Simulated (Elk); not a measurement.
Run report: YCu, density-of-states calculation

- system: YCu (Pm-3m, 4 atoms in the cell)
- method: DFT, PBE, all-electron APW+lo, core hole, Dirac cores, scalar-relativistic bands, no spin polarisation (Elk 11.2.3 (patched build))

The structure derives from a Materials Project entry. It belongs to a series of runs on one base structure; here: hole of 0.25 electron in 2p3/2 of atom 3 (Cu).

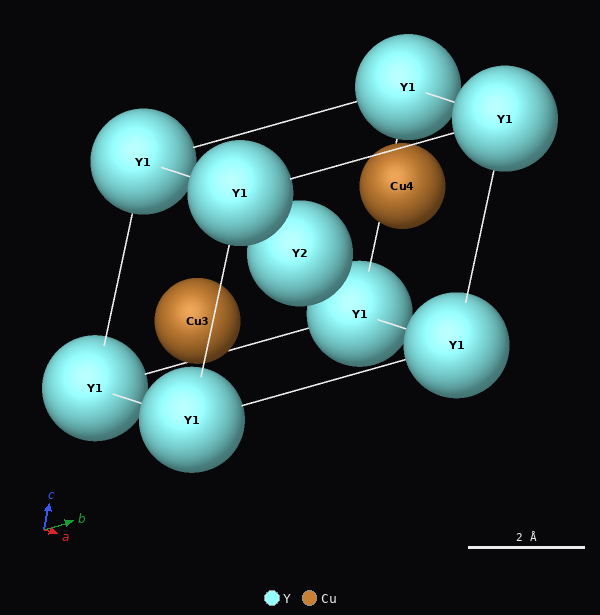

Figure 1. The structure as given in the input (spheres-only view of the cell of the calculation, seen slightly off an axis; atoms are numbered from 1 in the order of the input).

Summary:

| quantity | value |
| --- | --- |
| outcome | converged |
| space group (tolerance 0.01 Å) | Pm-3m (221) |
| total energy | −10073.120418 hartree |
| Fermi energy | 0.238168 hartree |
| hardware | 1 thread of Arm Neoverse V1, 24 GiB of memory available, shared host |
| wall time | 34 s |
| peak memory | 0.08 GiB |

Input file (elk.in):
```
tasks
  0
  10

xctype
  20

rgkmax
  7.0

gmaxvr
  12.0

lmaxapw
  8

lmaxo
  6

lmaxi
  3

nrmtscf
  1.5

nempty
  10

epspot
  1e-06

epsengy
  1e-05

maxscl
  120

lradstp
  4

swidth
  0.003

sppath
  './'

avec
  0.00000000000 6.53489099445 6.53489099445
  6.53489099445 0.00000000000 6.53489099445
  6.53489099445 6.53489099445 0.00000000000

atoms
  3
  'Y.in'
  2
  0.000000000000 0.000000000000 0.000000000000   0.000 0.000 0.000
  0.500000000000 0.500000000000 0.500000000000   0.000 0.000 0.000
  'Cu_h1.in'
  1
  0.250000000000 0.250000000000 0.250000000000   0.000 0.000 0.000
  'Cu.in'
  1
  0.750000000000 0.750000000000 0.750000000000   0.000 0.000 0.000

ngridk
  7 7 7

wplot
  150 100 1
  -0.45 0.75
```

Launch command:
```bash
OMP_NUM_THREADS=1 elk
```

Standard output:
```
┌─────────────────────────────────┐
│ Elk code version 11.2.3 started │
└─────────────────────────────────┘

Info(readinput): the functional depends on the density's gradient
 twice the muffin-tin radial points are taken where nrmtscf is not given

┌──────────────────┐
│ Current task : 0 │
└──────────────────┘

Info(findsymcrys): atomic basis shift (lattice) :
  0.7500000000      0.7500000000      0.7500000000
See GEOMETRY.OUT for new atomic positions

┌───────────────────┐
│ Current task : 10 │
└───────────────────┘

Info(writedos):
 Total density of states written to TDOS.OUT

 Partial density of states written to PDOS_Sss_Aaaaa.OUT
 for all species and atoms

 Spin-quantisation axis :    0.000000000       0.000000000       1.000000000

 Eigenvalues of a random matrix symmetrised with the site
 symmetries in the Yₗₘ basis written to ELMIREP.OUT for all
 species and atoms. Degenerate eigenvalues correspond to
 irreducible representations of each site symmetry group

 Interstitial density of states written to IDOS.OUT

 Fermi energy is at zero in plots

 DOS units are states/Hartree/unit cell

┌──────────────────┐
│ Elk code stopped │
└──────────────────┘
```

INFO.OUT (set-up, first and last loops):
```
┌─────────────────────────┐
│ Elk code version 11.2.3 │
└─────────────────────────┘

All units are atomic (Hartree, Bohr, etc.)

┌─────────────────────────────────────────────────┐
│ Ground-state run starting from atomic densities │
└─────────────────────────────────────────────────┘

Lattice vectors :
   0.000000000       6.534890994       6.534890994
   6.534890994       0.000000000       6.534890994
   6.534890994       6.534890994       0.000000000

Reciprocal lattice vectors :
 -0.4807414012      0.4807414012      0.4807414012
  0.4807414012     -0.4807414012      0.4807414012
  0.4807414012      0.4807414012     -0.4807414012

Unit cell volume      :    558.1424299
Brillouin zone volume :   0.4444209939

Muffin-tin inner radius fraction :   0.1000000000E-01

Nuclei treated as point charges

Species : 1 (Y)
 parameters loaded from : Y.in
 name : yttrium
 nuclear charge    :   -39.00000000
 electronic charge :    39.00000000
 atomic mass :    162065.4503
 muffin-tin radius :    2.790000000
 number of radial points in muffin-tin :    897
 inner part over the whole radius :   0.9967110196E-02
 number on inner part of muffin-tin    :    645
 approximate nuclear radius :   0.8135895711E-04
 number of mesh points to nuclear radius :    326
 atomic positions (lattice), magnetic fields (Cartesian) :
  1 :  -0.25000000 -0.25000000 -0.25000000    0.00000000  0.00000000  0.00000000
  2 :   0.25000000  0.25000000  0.25000000    0.00000000  0.00000000  0.00000000

Species : 2 (Cu_h1)
 parameters loaded from : Cu_h1.in
 name : copper
 nuclear charge    :   -29.00000000
 electronic charge :    29.00000000
 atomic mass :    115837.2717
 muffin-tin radius :    2.580000000
 number of radial points in muffin-tin :    749
 inner part over the whole radius :   0.9406900179E-02
 number on inner part of muffin-tin    :    533
 approximate nuclear radius :   0.7406004541E-04
 number of mesh points to nuclear radius :    265
 atomic positions (lattice), magnetic fields (Cartesian) :
  1 :   0.00000000  0.00000000  0.00000000    0.00000000  0.00000000  0.00000000

Species : 3 (Cu)
 parameters loaded from : Cu.in
 name : copper
 nuclear charge    :   -29.00000000
 electronic charge :    29.00000000
 atomic mass :    115837.2717
 muffin-tin radius :    2.580000000
 number of radial points in muffin-tin :    749
 inner part over the whole radius :   0.9406900179E-02
 number on inner part of muffin-tin    :    533
 approximate nuclear radius :   0.7406004541E-04
 number of mesh points to nuclear radius :    265
 atomic positions (lattice), magnetic fields (Cartesian) :
  1 :   0.50000000  0.50000000  0.50000000    0.00000000  0.00000000  0.00000000

Total number of atoms per unit cell :    4
Total muffin-tin volume :    325.8137447
 ratio of muffin-tin to unit cell volume :   0.5837465981

Spin treatment :
 spin-unpolarised

Number of Bravais lattice symmetries :   48
Number of crystal symmetries         :   48
Crystal has inversion symmetry
Real symmetric eigensolver will be used

k-point grid :      7     7     7
k-point offset :    0.000000000       0.000000000       0.000000000
k-point set is reduced with full crystal symmetry group
Total number of k-points :       20

Muffin-tin radius times maximum |G+k| :    7.000000000
 using average radius
Maximum |G+k| for APW functions       :    2.607076350
Maximum (1/2)|G+k|²                   :    3.398423548
Maximum |G| for potential and density :    12.00000000
Constant for pseudocharge density :    8
 order of it for each species :   15  15  15
 order of it for pair densities of each species (exact exchange by exxq0 0: 15) :   10   9   9
Radial integration step length :    4

G-vector grid sizes :     36    36    36
Number of G-vectors :    16361

Maximum angular momentum used for
 APW functions            :    8
 outer part of muffin-tin :    6
 inner part of muffin-tin :    3

Total nuclear charge    :   -136.0000000
Total core charge       :    79.75000000
Total valence charge    :    56.25000000
Total excess charge     :    0.000000000
Total electronic charge :    136.0000000

Effective Wigner radius, rₛ :   0.9932056323

Number of empty states         :     40
Total number of valence states :     69
Total number of core states    :     80

Third-order local-orbitals added for an l without core states : T
Total number of local-orbitals :     70

Exchange-correlation functional :     20     0     0
 Perdew-Burke-Ernzerhof, Phys. Rev. Lett. 77, 3865 (1996)
 gradient requirement :    1
 generalised gradient approximation (GGA)

Smearing type :    3
 Fermi-Dirac
Smearing width :   0.3000000000E-02
Effective electronic temperature (K) :    947.3250744

Mixing type :    3
 Broyden mixing, J. Phys. A: Math. Gen. 17, L317 (1984)

Kohn-Sham potential initialised from atomic data

┌──────────────────────────────┐
│ Self-consistent loop started │
└──────────────────────────────┘

┌─────────────────┐
│ Loop number : 1 │
└─────────────────┘

Energies :
 Fermi                       :     0.16539217575711
 sum of occupied eigenvalues :     -5903.1458662345
 electron kinetic            :      10317.336537074
 core electron kinetic       :      9855.1242880593
 Coulomb                     :     -20037.874440374
 Coulomb potential           :     -15800.729092230
 nuclear-nuclear             :     -1303.1090828860
 electron-nuclear            :     -21704.560602211
 Hartree                     :      2969.7952447238
 Madelung                    :     -12137.509894258
 xc potential                :     -419.75331107776
 exchange                    :     -344.86785496223
 correlation                 :     -6.7132964844195
 electron entropic           :    -0.28831034561265E-02
 total energy                :     -10072.121937850

Charges :
 core                        :    79.75000000
 valence                     :    56.25000000
 interstitial                :    5.565144236
 muffin-tins (core leakage)
  species : 1 (Y)
   atom 1                    :    37.55619844     (  0.1515569618E-05)
   atom 2                    :    37.55619844     (  0.1515569618E-05)
  species : 2 (Cu_h1)
   atom 1                    :    28.14173089     (  0.5913109332E-04)
  species : 3 (Cu)
   atom 1                    :    27.18072799     (  0.6473305465E-04)
 total in muffin-tins        :    130.4348558
 total calculated charge     :    135.9994314
 total charge                :    136.0000000
 error                       :   0.5685569256E-03

┌─────────────────┐
│ Loop number : 2 │
└─────────────────┘

Energies :
 Fermi                       :     0.16312677693512
 sum of occupied eigenvalues :     -5903.4777994814
 electron kinetic            :      10321.001023419
 core electron kinetic       :      9855.2484998903
 Coulomb                     :     -20041.494229613
 Coulomb potential           :     -15798.461979855
 nuclear-nuclear             :     -1303.1090828860
 electron-nuclear            :     -21714.037829219
 Hartree                     :      2975.6526824920
 Madelung                    :     -12142.263239685
 xc potential                :     -426.01684304527
 exchange                    :     -345.22044435242
 correlation                 :     -6.7142687391633
 electron entropic           :    -0.26358654053489E-02
 total energy                :     -10072.430555151

Charges :
 core                        :    79.75000000
 valence                     :    56.25000000
 interstitial                :    5.426102210
 muffin-tins (core leakage)
  species : 1 (Y)
   atom 1                    :    37.47339914     (  0.1516490638E-05)
   atom 2                    :    37.47339914     (  0.1516490638E-05)
  species : 2 (Cu_h1)
   atom 1                    :    28.13891240     (  0.5875186804E-04)
  species : 3 (Cu)
   atom 1                    :    27.48818710     (  0.6379191785E-04)
 total in muffin-tins        :    130.5738978
 total calculated charge     :    135.9994401
 total charge                :    136.0000000
 error                       :   0.5598738732E-03

RMS change in Kohn-Sham potential (target) :   0.5736047138     (  0.1000000000E-05)
Absolute change in total energy (target)   :   0.3086173006     (  0.1000000000E-04)

[... loops left out ...]

┌──────────────────┐
│ Loop number : 18 │
└──────────────────┘

Energies :
 Fermi                       :     0.23816733330025
 sum of occupied eigenvalues :     -5897.1374155438
 electron kinetic            :      10344.016758386
 core electron kinetic       :      9854.1390776420
 Coulomb                     :     -20062.909088531
 Coulomb potential           :     -15780.130765558
 nuclear-nuclear             :     -1303.1090828860
 electron-nuclear            :     -21775.034238286
 Hartree                     :      3015.2342326416
 Madelung                    :     -12172.843705752
 xc potential                :     -461.02340837212
 exchange                    :     -347.50076209619
 correlation                 :     -6.7255388034082
 electron entropic           :    -0.17938800630709E-02
 total energy                :     -10073.120424924

Charges :
 core                        :    79.75000000
 valence                     :    56.25000000
 interstitial                :    4.562689078
 muffin-tins (core leakage)
  species : 1 (Y)
   atom 1                    :    37.17671328     (  0.1438754929E-05)
   atom 2                    :    37.17671328     (  0.1438754929E-05)
  species : 2 (Cu_h1)
   atom 1                    :    28.52477448     (  0.5260424472E-04)
  species : 3 (Cu)
   atom 1                    :    28.55910989     (  0.5624036963E-04)
 total in muffin-tins        :    131.4373109
 total calculated charge     :    135.9994988
 total charge                :    136.0000000
 error                       :   0.5012496592E-03

RMS change in Kohn-Sham potential (target) :   0.3468282223E-06 (  0.1000000000E-05)
Absolute change in total energy (target)   :   0.9803379726E-05 (  0.1000000000E-04)

Convergence targets achieved

┌──────────────────┐
│ Loop number : 19 │
└──────────────────┘

Energies :
 Fermi                       :     0.23816750023677
 sum of occupied eigenvalues :     -5897.1374068773
 electron kinetic            :      10344.016767096
 core electron kinetic       :      9854.1390778679
 Coulomb                     :     -20062.909089939
 Coulomb potential           :     -15780.130760397
 nuclear-nuclear             :     -1303.1090828860
 electron-nuclear            :     -21775.034247760
 Hartree                     :      3015.2342407071
 Madelung                    :     -12172.843709741
 xc potential                :     -461.02341357608
 exchange                    :     -347.50076252405
 correlation                 :     -6.7255387630520
 electron entropic           :    -0.17938809684136E-02
 total energy                :     -10073.120418011

Charges :
 core                        :    79.75000000
 valence                     :    56.25000000
 interstitial                :    4.562687871
 muffin-tins (core leakage)
  species : 1 (Y)
   atom 1                    :    37.17671335     (  0.1438754136E-05)
   atom 2                    :    37.17671335     (  0.1438754136E-05)
  species : 2 (Cu_h1)
   atom 1                    :    28.52477471     (  0.5260424771E-04)
  species : 3 (Cu)
   atom 1                    :    28.55911071     (  0.5624037183E-04)
 total in muffin-tins        :    131.4373121
 total calculated charge     :    135.9994987
 total charge                :    136.0000000
 error                       :   0.5012506818E-03

┌──────────────────────────────┐
│ Self-consistent loop stopped │
└──────────────────────────────┘

Wrote STATE.OUT
```

File EVALCORE.OUT:
```
Species :    1 (Y), atom :    1
 n =  1, l =  0, k =  1 :   -619.1705597
 n =  2, l =  0, k =  1 :   -84.45698772
 n =  2, l =  1, k =  1 :   -77.05506864
 n =  2, l =  1, k =  2 :   -74.23444003
 n =  3, l =  0, k =  1 :   -13.11299580
 n =  3, l =  1, k =  1 :   -10.39059912
 n =  3, l =  1, k =  2 :   -9.949737096
 n =  3, l =  2, k =  2 :   -5.160936094
 n =  3, l =  2, k =  3 :   -5.082111060

Species :    1 (Y), atom :    2
 n =  1, l =  0, k =  1 :   -619.1705597
 n =  2, l =  0, k =  1 :   -84.45698772
 n =  2, l =  1, k =  1 :   -77.05506864
 n =  2, l =  1, k =  2 :   -74.23444003
 n =  3, l =  0, k =  1 :   -13.11299580
 n =  3, l =  1, k =  1 :   -10.39059912
 n =  3, l =  1, k =  2 :   -9.949737096
 n =  3, l =  2, k =  2 :   -5.160936094
 n =  3, l =  2, k =  3 :   -5.082111060

Species :    2 (Cu_h1), atom :    1
 n =  1, l =  0, k =  1 :   -325.6215724
 n =  2, l =  0, k =  1 :   -39.10190170
 n =  2, l =  1, k =  1 :   -34.32564951
 n =  2, l =  1, k =  2 :   -33.56618479
 n =  3, l =  0, k =  1 :   -3.952860587

Species :    3 (Cu), atom :    1
 n =  1, l =  0, k =  1 :   -324.8924748
 n =  2, l =  0, k =  1 :   -38.74292064
 n =  2, l =  1, k =  1 :   -33.90136309
 n =  2, l =  1, k =  2 :   -33.14824292
 n =  3, l =  0, k =  1 :   -3.908145726
```

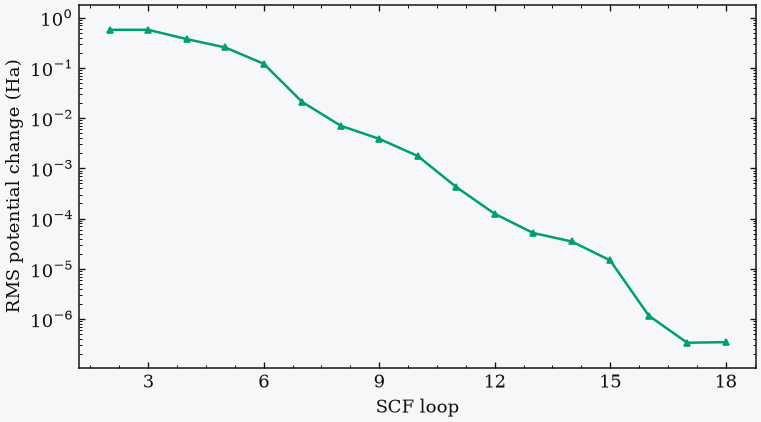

Figure 2. Convergence of the self-consistent field: RMS potential change against the SCF loop. The residual falls almost steadily, with no more than small rises.

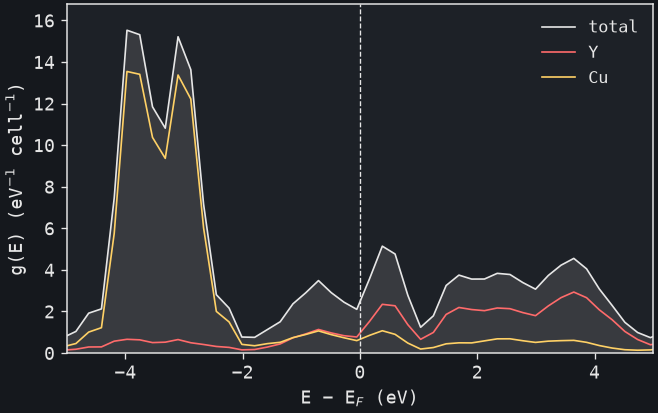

Figure 3. Density of states (resolved by atom and angular momentum inside the muffin-tin spheres), with energies from the Fermi level.
